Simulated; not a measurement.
System: HfN, space group P6_3/mmc (No. 194).

The given structure:
```
CELL_PARAMETERS angstrom
3.12771 0.00000 0.00000
-1.56385 2.70867 0.00000
0.00000 0.00000 5.39094
ATOMIC_POSITIONS crystal
Hf 0.66667 0.33333 0.75000
Hf 0.33333 0.66667 0.25000
N 0.00000 0.00000 0.00000
N 0.00000 0.00000 0.50000
```

How it was computed, with an electronic-structure code: all atoms of one element of a crystal moved along a line, all else fixed, by plane-wave density functional theory with PAW datasets, free energies less that of the undisturbed cell, pressure positive in compression; scalar-relativistic. Level: PBEsol, no spin polarisation.

- wave cutoff: 420 eV
- k mesh: 18×18×10
- occupations: Gaussian
- smearing width: 0.15 eV
- k shift: (0, 0, 0) (mesh steps)
- start: relaxed
- moved element: Hf
- direction: (−0.5, −0.866, 0) (Cartesian unit vector)

Describe the result: the energy change, force along the direction (sum over moved atoms) and pressure against displacement. The displacement takes the values −0.300, −0.150, 0.000, 0.075, 0.225 Å.

The energy rises on both sides of the starting structure, which is therefore the lowest of these points. The energy change is 0.9626 eV/cell at displacement −0.300 Å and 0.5319 eV/cell at 0.225 Å; the lowest computed point is at displacement 0.000 Å (0.0000 eV/cell). The force along the direction (sum over moved atoms) falls from 6.6 eV/Å at displacement −0.300 Å to −4.8 eV/Å at 0.225 Å, and changes sign near 0.00 Å. The pressure goes from 11.8 GPa at displacement −0.300 Å to 6.6 GPa at 0.225 Å, not monotonically, with a low of 0.0 GPa at 0.000 Å.

```tsv
displacement (Å)	energy change (eV/cell)	force along the direction (sum over moved atoms) (eV/Å)	pressure (GPa)
-0.300	0.9626	6.6	11.8
-0.150	0.2337	3.1	2.9
0.000	0.0000	0.0	0.0
0.075	0.0583	-1.6	0.7
0.225	0.5319	-4.8	6.6
```

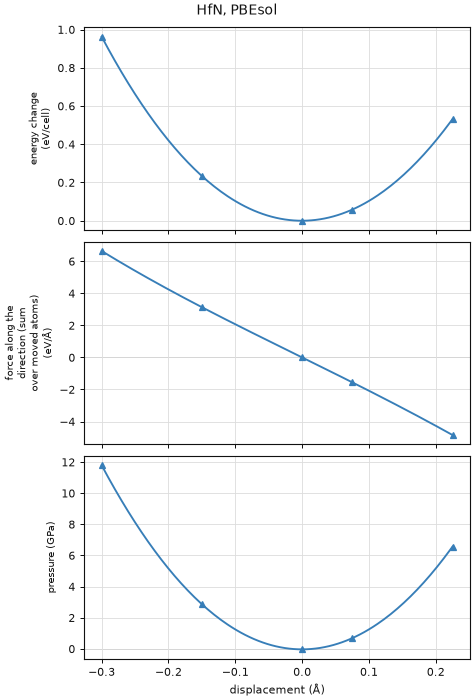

Timing: 5 of the runs behind this (PBEsol single point; inputs of 4 atoms) needed 30 to 76 s of wall time each (median 68 s), on 1 to 2 threads of AMD EPYC (Zen 3) or Intel Xeon Platinum 8375C (Ice Lake). Launch command of the longest: `dft run input.yaml --threads 1 --pin off --max-ram 2560MiB --backend cpu --events-out ev --progress --plain --runs-dir out`. The hosts were shared, and the program was a development build.
